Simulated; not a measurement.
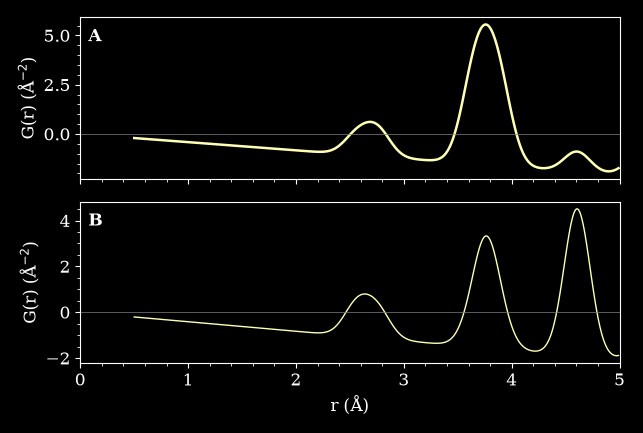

Two calculated pair distribution functions of the same structure of Cs2InAgCl6, one with X-ray weights (atomic numbers) and one with neutron weights (tabulated coherent scattering lengths, natural isotope mix where the element has one), both with peak width σ = 0.12 Å. It is based on the geometry relaxed with the program, DFT, PAW plane waves, pbe.

Tell the X-ray curve from the neutron curve.

Curve A is the neutron PDF and B the X-ray PDF. The weight that changes most is that of Cl–Cl (first at 3.64 Å): 0.11 for X-rays, 0.54 for neutrons.

Give the weight with which each partial g(r) enters the total (Faber–Ziman weights, summing to 1).

```
 pair  X-ray  neutron
Cs–Cs   0.13     0.02
Cs–In   0.11     0.01
Cs–Ag   0.11     0.02
Cs–Cl   0.24     0.20
In–In   0.03     0.00
In–Ag   0.05     0.01
In–Cl   0.11     0.08
Ag–Ag   0.02     0.01
Ag–Cl   0.10     0.11
Cl–Cl   0.11     0.54
```

Scattering lengths used: Cs 5.42 fm, In 4.07 fm, Ag 5.92 fm, Cl 9.58 fm.

Cost: the run behind this (10 atoms in its input) took 52 s on 2 threads of Arm Neoverse V1, with a peak memory of 0.71 GiB. The command was `dft run input.yaml --threads 2 --pin off --max-ram 2560MiB --backend cpu --events-out ev --progress --plain --runs-dir out`. The host was shared with other jobs. The program was a development build.
